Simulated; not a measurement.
A series of calculations on GaN

Part 1: Relaxation

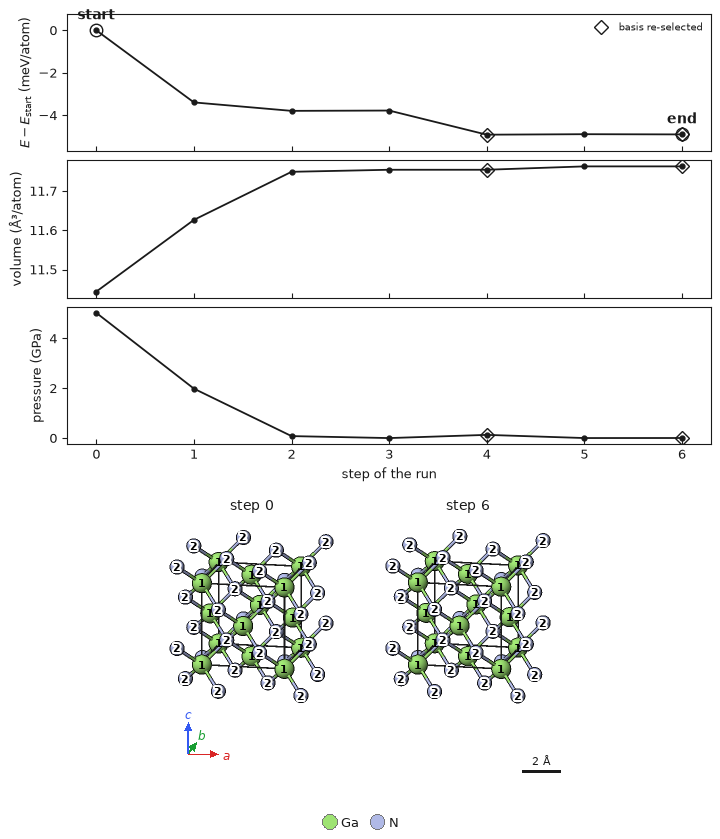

First and last geometry of a relaxation of a crystal of GaN (set up in F-43m), with the history of the run. A ball-and-stick model of the conventional cell (4 times the calculation's cell), seen slightly off an axis. Lengths and directions refer to the drawn axes.

Computed with DFT PBE, scalar-relativistic, plane waves, PAW. (plane-wave cutoff 420 eV; k-point mesh 10 × 10 × 10; occupations gaussian; smearing width 0.02 eV; no spin polarisation; cell and atoms relaxed; force threshold 0.005 eV/Å; at most 80 steps)

> What do the curves and the structures tell?

It converged. The energy falls by 4.9 meV per atom in 4 accepted moves (6 points after the start). All forces vanish by symmetry, so only the cell relaxes. The pressure goes from 5.03 to 0.00 GPa. At 2 points the geometry stayed and the basis and grid were re-selected for the new cell (energy shift of 1.1 meV per atom at most each time). No atom moves by more than 0.005 Å relative to the cell. The drawn cell changes as follows: a = b = c 4.507 → 4.548 Å (+0.9 %); the volume changes by +2.8 %. Near-neighbour distances that change, for instance: Ga1–N2 1.952 → 1.970 Å. The space group stays F-43m (No. 216). Cost: 24 s on 1 thread of Intel(R) Xeon(R) Processor @ 2.70GHz (shared host), peak memory 0.34 GiB.

Part 2: Relaxation

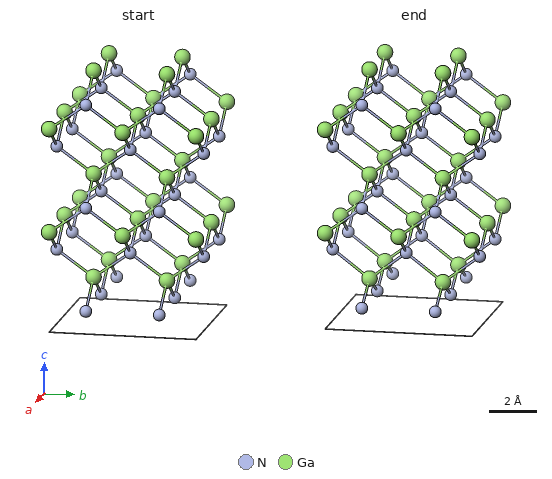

The structure of a slab of composition GaN (cut from the F-43m phase) before (left) and after (right) a relaxation, at one scale.

Style: ball-and-stick. Shown: the 2 × 2 repeat of the cell, outlined in the plane, without the vacuum, slightly off an axis.

Case: (1 0 0) slab, atoms relaxed. The slab is the (1 0 0) face of GaN.

These are results of DFT PBE, scalar-relativistic, plane waves, PAW, not measurements.

Input file:
```yaml
crystal:
  lattice:
    - [3.2162589128, 0.0, 0.0]
    - [0.0, 3.2162589128, 0.0]
    - [0.0, 0.0, 25.2340731927]
  atoms:
    - { symbol: "N", position: [0.0, 0.5, 0.2972171771] }
    - { symbol: Ga, position: [0.5, 0.5, 0.3422800266] }
    - { symbol: "N", position: [0.5, 0.0, 0.3873428761] }
    - { symbol: Ga, position: [0.0, 0.0, 0.4324057257] }
    - { symbol: "N", position: [0.0, 0.5, 0.4774685752] }
    - { symbol: Ga, position: [0.5, 0.5, 0.5225314248] }
    - { symbol: "N", position: [0.5, 0.0, 0.5675942743] }
    - { symbol: Ga, position: [0.0, 0.0, 0.6126571239] }
    - { symbol: "N", position: [0.0, 0.5, 0.6577199734] }
    - { symbol: Ga, position: [0.5, 0.5, 0.7027828229] }
basis:
  ecutwfc: 420
kpoints:
  mp_grid: { grid: [8, 8, 1] }
hamiltonian:
  xc: pbe
scf:
  occupations: { method: gaussian, width: 0.05 }
output:
  forces: true
  eigenvalues: true
  write_density: true
  write_potential: true
  elf: true
  volumetric_format: npy
relax:
  adjacent_minimum: "off"
  f_tol: 0.02
  max_steps: 60
efield:
  axis: 3
  dipole_correction: true
  ramp_width: 0.04
```

Launched with:
```bash
dft run input.yaml --threads 1 --pin off --max-ram 2560MiB --backend cpu --events-out ev --progress --plain --runs-dir out
```

Question: Describe what moved and what it gained.

Answer: The energy falls by 0.207 eV per cell of the calculation in 4 accepted moves (5 points after the start). Largest force component: 1.7 eV/Å at the start, 0.01 eV/Å at the end. 1 step only repeated the SCF at the same geometry. The atom that moves furthest relative to the layer's centre is N1 (0.14 Å along the normal (+c)). Largest moves by element: N 0.14 Å, Ga 0.07 Å. The cell stays as it was. Some distances before and after: N1–Ga2 1.970 → 1.856 Å, Ga2–N3 1.970 → 2.017 Å, N9–Ga10 1.970 → 2.002 Å, N3–Ga4 1.970 → 1.942 Å. Bond angles that change, for instance: N1–Ga2–N1 109.5° → 120.1°, Ga2–N1–Ga2 109.5° → 120.1°, Ga2–N3–Ga2 109.5° → 105.8°.

Part 3: A change

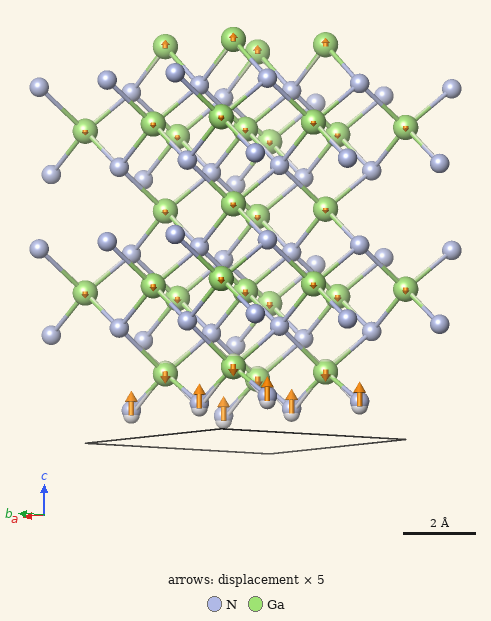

A (1 0 0) slab of GaN as cut from the relaxed bulk, drawn pale, and a changed version of it, drawn solid. The orange arrows show how the atoms are displaced, magnified 5 times. Style: ball-and-stick. Shown: the 2 × 2 repeat of the cell, outlined in the plane, without the vacuum, from a free direction.

Computed with an electronic-structure code, DFT PBE, scalar-relativistic, plane waves, PAW. (plane-wave cutoff 420 eV; occupations gaussian; no spin polarisation) The k-mesh is chosen for each cell (10×10×10, 8×8×1). Smearing widths differ between the runs.

Question: What was done to the structure, and with what result?

Answer: The atoms of the slab are relaxed at the bulk's in-plane cell. The surface energy (mean of the two faces) falls from 4.26 to 4.10 J/m². The top spacing, between the Ga and N planes, goes from 1.14 to 1.19 Å (+4.8 %), the bottom one (N to Ga) from 1.14 to 0.93 Å (−18.5 %). The cell doesn't change. The largest move relative to the layer's centre is that of an N atom, 0.14 Å along the normal (+c). By element the largest moves are N 0.14 Å, Ga 0.07 Å. Among the bonded contacts that change: Ga–N 1.970 → 1.856 to 2.017 Å.
